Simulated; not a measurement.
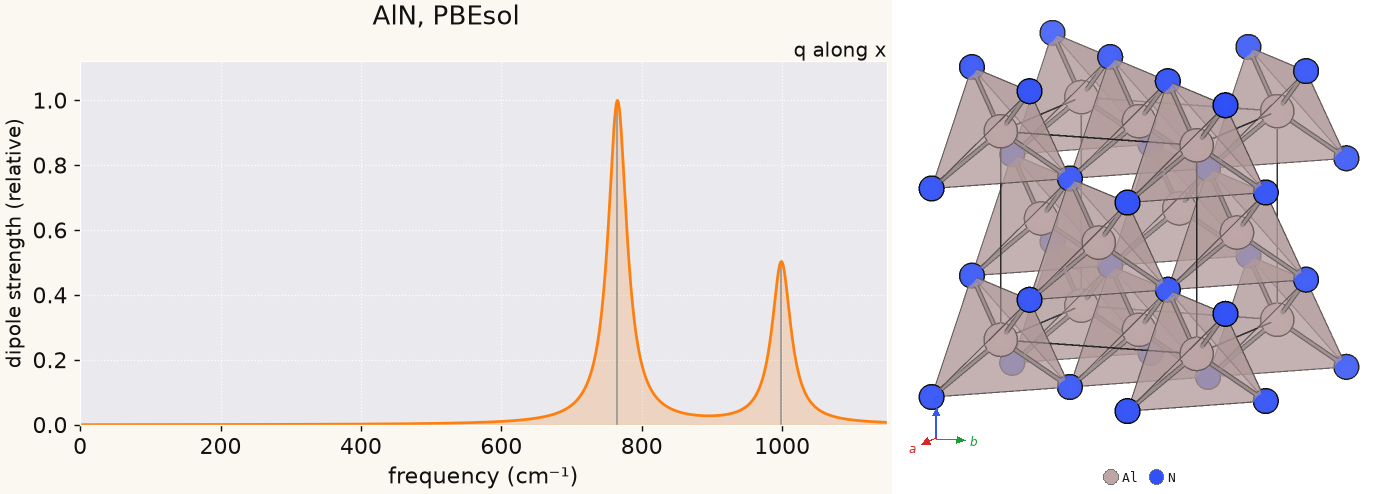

Caption: Polar optical modes, transverse and longitudinal, approaching the zone centre along x for AlN, space group F-43m (No. 216). Lines are broadened by Lorentzians of 33 cm⁻¹ full width; the spectrum is scaled to its strongest line. The conventional cell is drawn beside the plot.

The transverse (TO, twofold) lines lie at 765.4 and the longitudinal (LO) ones at 998.9 cm⁻¹, the same along x, y and z by the cubic symmetry.

Computed with an electronic-structure code: optical phonons of an insulator on the approach to the zone centre along x, y and z with the field of polar modes, imaginary frequencies are negative; plane waves with PAW datasets. Level: PBEsol, no spin polarisation.

- wave cutoff: 420 eV
- k mesh: 10×10×10
- occupations: fixed
- pressure: 30 GPa

Structure:
```yaml
crystal:
  lattice:
    - [0.00000, 2.10366, 2.10366]
    - [2.10366, 0.00000, 2.10366]
    - [2.10366, 2.10366, 0.00000]
  atoms:
    - { symbol: Al, position: [0.00000, 0.00000, 0.00000] }
    - { symbol: N, position: [0.75000, 0.75000, 0.75000] }
```

The PBEsol phonon run behind this took 40 s of wall time on one thread of Arm Neoverse N1, with a peak memory of 0.41 GiB. Command: `dft run input.yaml --threads 1 --pin off --max-ram 3072MiB --backend cpu --events-out ev --progress --plain --runs-dir out`. The host was shared, and the program was a development build.
